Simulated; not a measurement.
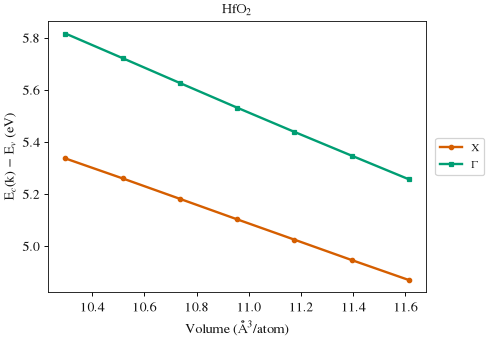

Lowest conduction level at each named k point, counted from the valence-band top at Γ. In reduced coordinates of the cell that was run, X is (0, 0.5, 0).

System: HfO₂, space group Pca2_1, 12 atoms in the cell. The cell is scaled at fixed shape and fractional positions. At 10.96 Å³/atom, a = 5.22 Å, b = 5.00 Å, c = 5.03 Å, α = 90.00°, β = 90.00°, γ = 90.00°. Method: r2SCAN, built-in PAW, no spin polarisation, no spin-orbit coupling, 5×6×5 k mesh, 500 eV cutoff.

**How does each level move from 10.30 Å³/atom to 11.61 Å³/atom?**

X falls by 0.47 eV and Γ falls by 0.56 eV.

**Which of these conduction levels is lowest, and does that change?**

The lowest is the one at X, over the whole range.

**What are the deformation potentials dE/d ln V?**

Straight lines against ln V have slopes of −3.9 eV at X and −4.7 eV at Γ.

The values:
```
       volume  X (eV)  Γ (eV)  pressure (GPa)
10.30 Å³/atom    5.34    5.82            23.7
10.52 Å³/atom    5.26    5.72            16.4
10.74 Å³/atom    5.18    5.63             9.9
10.96 Å³/atom    5.10    5.53             4.0
11.17 Å³/atom    5.02    5.44            −1.4
11.39 Å³/atom    4.95    5.35            −6.2
11.61 Å³/atom    4.87    5.26           −10.5
```

The smallest gap over all k points computed is 5.23, 5.15, 5.08, 5.00, 4.93, 4.86 and 4.78 eV in turn; it lies up to 0.11 eV under the lowest value plotted. Spin-orbit coupling is left out, which matters for Hf. The PAW data sets were made with another functional. LDA, GGA and most meta-GGA functionals understate gaps. The usual form of HfO2 is monoclinic. A mesh with an odd division misses points of the zone boundary, where a smaller gap can lie.

Timing: 7 timed runs behind this (r2SCAN single point; inputs of 12 atoms) took 47 to 76 s of wall time each (median 53 s), on 2 threads of Arm Neoverse V1. Launch command: `dft run input.yaml --threads 2 --pin off --max-ram 5120MiB --backend cpu --events-out ev --progress --plain --runs-dir out`. The hosts were shared, and the program was a development build.
